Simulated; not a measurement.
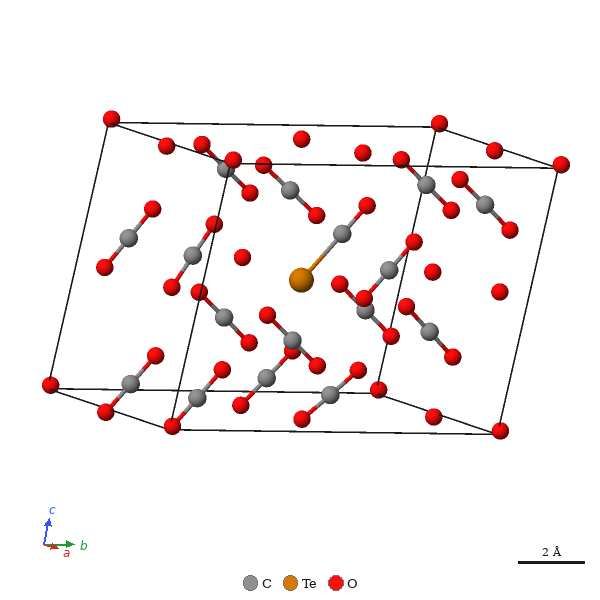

A ball-and-stick rendering, viewed slightly off an axis. The supercell is drawn as a box. The host is CO$_{2}$, in a cell of 48 sites, and the cell carries a charge of -1.

**Identify the point defect.**

Tellurium on an oxygen site (a substitutional impurity). It is bonded to one C at about 1.9 Å.

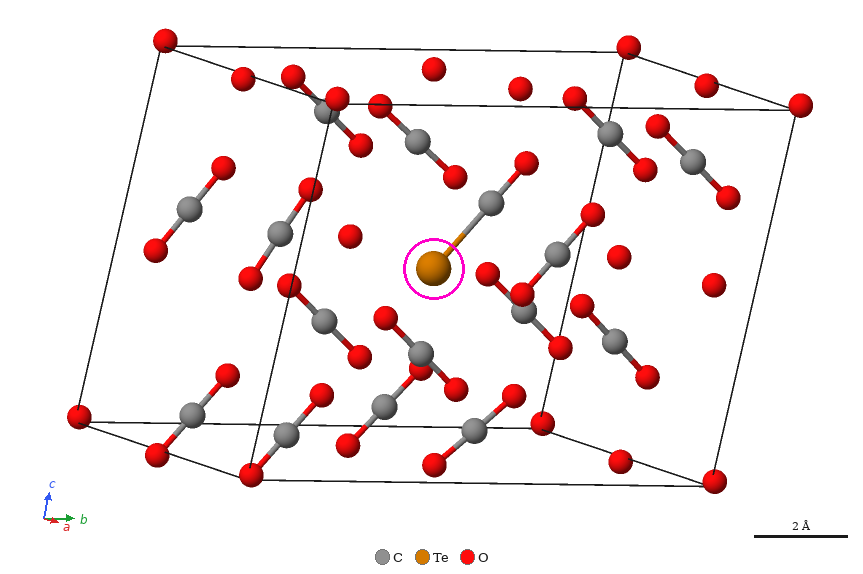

The same cell with a ring at the defect's site.

Provenance: a structure listed in the Materials Project, repeated into a supercell with a point defect put in. Earlier steps of the study may have refined or changed the cell and positions. It was set up as input for a calculation with the program.

Time and hardware: the PBE+D3(BJ) relaxation behind this was stopped at its time limit after 6 min of wall time on 4 threads of Intel Xeon Platinum 8488C (Sapphire Rapids). Shared machine; development build.
